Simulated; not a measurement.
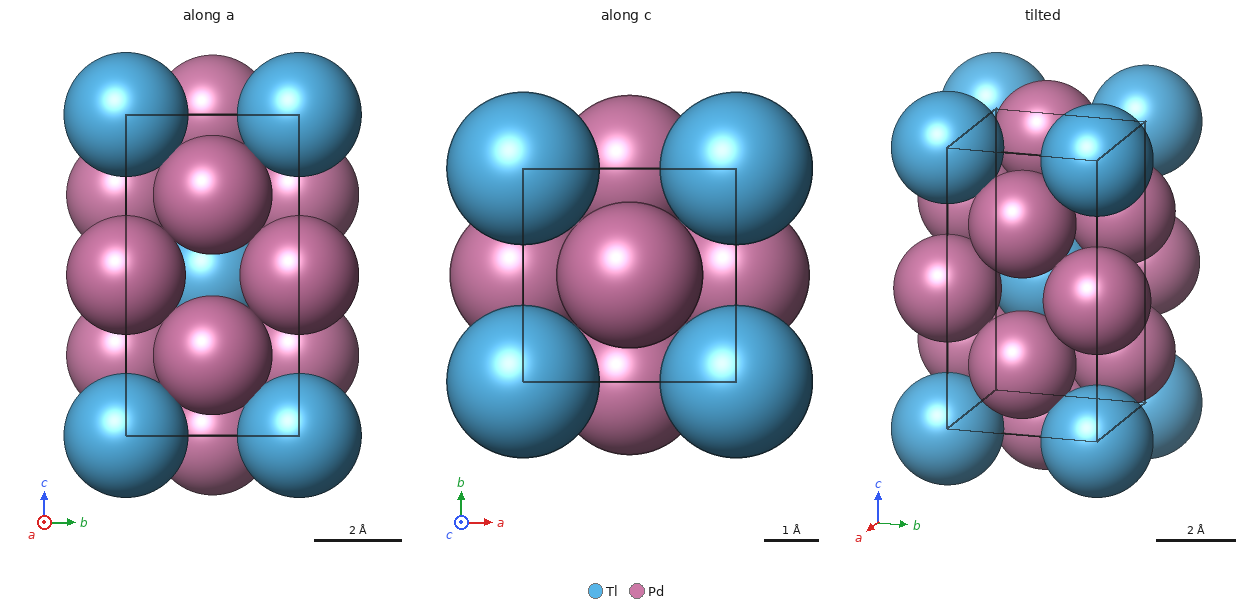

Structure drawing (space-filling), viewed along the a axis, along the c axis and slightly off an axis. The edges of the conventional unit cell are marked.

What does the picture show?

- Formula: TlPd3.
- The space group is I4/mmm (No. 139); the lattice is body-centred tetragonal.
- Cell content 2 Tl, 6 Pd; Z = 2.
- Tl is coordinated by twelve Pd in a cuboctahedral arrangement at about 2.7 to 2.8 Å. Around each Pd lie eight Pd and four Tl in a cuboctahedral arrangement (about 2.7 to 2.8 Å to Pd, 2.7 to 2.8 Å to Tl).

The initial geometry was a structure as deposited in the Crystallography Open Database. The cell was then strained or its atoms displaced on purpose. It was set up as input for a calculation with the program.

Timing: a run of the LDA phonon calculation behind this was stopped at its time limit after 11 min of wall time on one thread of Arm Neoverse V1, with a peak memory of 2 GiB. The host was shared, so the time is rough. The program was a development build.
